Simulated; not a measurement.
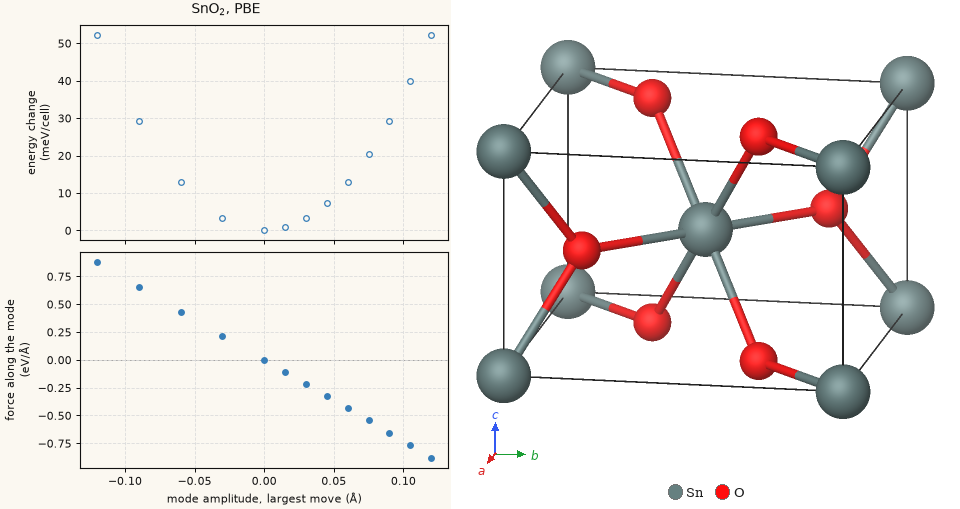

The plot gives the computed energy change and force along the mode against mode amplitude for SnO₂, space group P4_2/mnm (No. 136). The cell is drawn beside the plot.

Structure:
```yaml
crystal:
  lattice:
    - [4.82771, 0.00000, 0.00000]
    - [0.00000, 4.82771, 0.00000]
    - [0.00000, 0.00000, 3.23799]
  atoms:
    - { symbol: Sn, position: [0.00000, 0.00000, 0.00000] }
    - { symbol: Sn, position: [0.50000, 0.50000, 0.50000] }
    - { symbol: O, position: [0.30661, 0.30661, 0.00000] }
    - { symbol: O, position: [0.19339, 0.80661, 0.50000] }
    - { symbol: O, position: [0.69339, 0.69339, 0.00000] }
    - { symbol: O, position: [0.80661, 0.19339, 0.50000] }
```

Displacement pattern for amplitude 1 (x, y, z for each atom, in the order of the cell):
```
atom      x      y     z
 Sn1  -0.02  -0.02  0.00
 Sn2  -0.18  -0.18  0.00
  O3   0.06   0.06  0.00
  O4   0.71   0.71  0.00
  O5   0.06   0.06  0.00
  O6   0.71   0.71  0.00
```

Method: a normal mode of the cell frozen into a crystal at growing amplitude, by plane-wave density functional theory with PAW datasets, free energies less that of the undisturbed cell; scalar-relativistic. Level: PBE, no spin polarisation.

- wave cutoff: 420 eV
- k mesh: 6×6×8
- occupations: Gaussian
- smearing width: 0.05 eV
- k shift: (0, 0, 0) (mesh steps)
- start: relaxed

The points at mode amplitude −0.09, −0.03, 0.06 and 0.12 follow from computed ones by symmetry.

### Is the starting structure at a minimum along this coordinate?

Yes: the energy rises on both sides of the starting structure, which is therefore a minimum along this path.

### Read off the course of the force along the mode.

It falls from 0.88 eV/Å at mode amplitude −0.120 Å to −0.88 eV/Å at 0.120 Å, and changes sign near 0.000 Å.

The computed values:

```tsv
mode amplitude, largest move (Å)	energy change (meV/cell)	force along the mode (eV/Å)
-0.120	52.3	0.88
-0.090	29.3	0.65
-0.060	13.0	0.43
-0.030	3.2	0.22
0.000	0.0	0.00
0.015	0.8	-0.11
0.030	3.2	-0.22
0.045	7.3	-0.32
0.060	13.0	-0.43
0.075	20.3	-0.54
0.090	29.3	-0.65
0.105	39.9	-0.77
0.120	52.3	-0.88
```

Timing: 9 of the runs behind this (PBE single point; inputs of 6 atoms) needed 6 to 9.7 s of wall time each (median 6.2 s), on 1 to 2 threads of Arm Neoverse V1 or Arm Neoverse V2. Launch command of the longest: `dft run input.yaml --threads 1 --pin off --max-ram 2560MiB --backend cpu --events-out ev --progress --plain --runs-dir out`. The hosts were shared, so the times are rough. The program was a development build.
